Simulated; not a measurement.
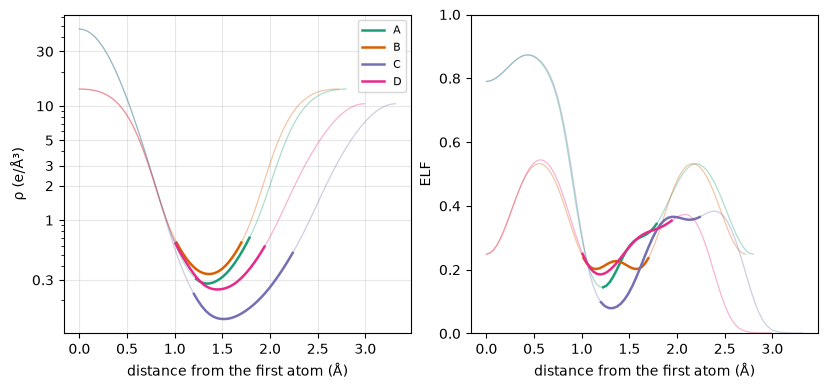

Lu$_{2}$Pd$_{2}$Pb. Valence electron density and electron localisation function along straight lines between neighbouring atoms. Thin, pale parts lie inside the atomic spheres.

Space group P4/mbm.

Level of theory: DFT, PAW plane waves, LDA.

In a PAW calculation such maps are meaningful between the atoms, not at the nuclei.

```xyz
10
Lattice="7.5819 0.0000 0.0000 0.0000 7.5819 0.0000 0.0000 0.0000 3.4957" Properties=species:S:1:pos:R:3 pbc="T T T"
Pd    2.8300    6.6210    0.0000
Pd    0.9609    2.8300    0.0000
Pd    4.7519    0.9609    0.0000
Pd    6.6210    4.7519    0.0000
Lu    1.2840    5.0749    1.7478
Lu    2.5069    1.2840    1.7478
Lu    6.2979    2.5069    1.7478
Lu    5.0749    6.2979    1.7478
Pb    0.0000    0.0000    0.0000
Pb    3.7909    3.7909    0.0000
```

Which curve belongs to which contact (Lu–Pb, Lu–Pd, Pd–Pb and Pd–Pd)? The first atom named is at distance zero.

Answer. Curve A: Lu–Pd (2.80 Å): ρ is about 0.28 e/Å³ halfway; the ELF is about 0.20 at the midpoint; no localised pair shows between them. Curve B: Pd–Pd (2.72 Å): ρ at the midpoint is about 0.34 e/Å³; the ELF is about 0.25 at the midpoint; no localised pair shows between them. Curve C: Lu–Pb (3.31 Å): the density is about 0.15 e/Å³ at the midpoint; the ELF is about 0.25 at the midpoint and 0.10 at its lowest between the atoms; no localised pair shows between them. Curve D: Pd–Pb (2.99 Å): ρ at the midpoint is about 0.25 e/Å³; the ELF is about 0.25 at the midpoint; no shared electron pair shows on this line.

Time and hardware: the run behind this (10 atoms in its input) took 4.5 min of wall time on 2 threads of Arm Neoverse V2. The command was `dft run input.yaml --threads 2 --pin off --max-ram 3584MiB --backend cpu --events-out ev --progress --plain --runs-dir out`. The host was shared, and the program was a development build.
